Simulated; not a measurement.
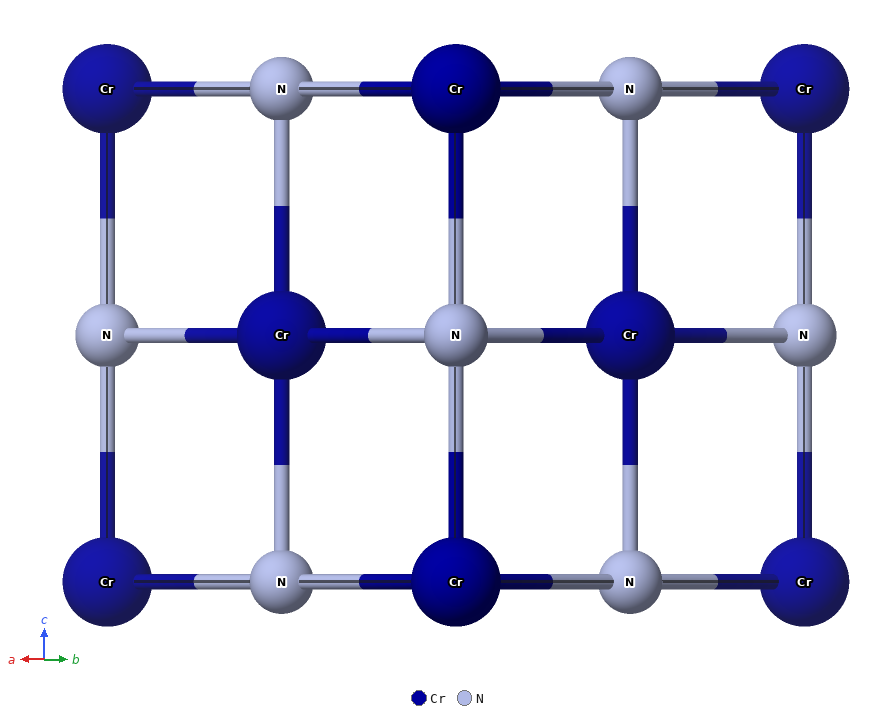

The image is a ball-and-stick drawing of a crystal, viewed along [110]. One conventional unit cell is outlined, and atoms on its boundary appear in each equivalent place.

Cell constants: a = 4.21 Å, b = 4.21 Å, c = 4.21 Å, α = 90.00°, β = 90.00°, γ = 90.00°.

The composition is CrN.

### What are the crystal system and the lattice centring?

Face-centred cubic.

### Give the coordination environment of N.

Each N has six Cr in an octahedral arrangement at about 2.1 Å.

### In how many dimensions do the bonds extend?

The bonds build a three-dimensional framework.

The picture shows a structure as deposited in the Crystallography Open Database, scaled to 104.2 % of the listed volume; the geometry isn't optimised. The program was used for an electronic-structure calculation on it.

At this level of theory the cell isn't at rest (stretched, at -29 GPa), so its distances can differ from those at equilibrium, the more so the softer the solid.

Time and hardware: the run behind this (2 atoms in its input) took 13 s of wall time on one thread (processor not recorded). The program was a development build.
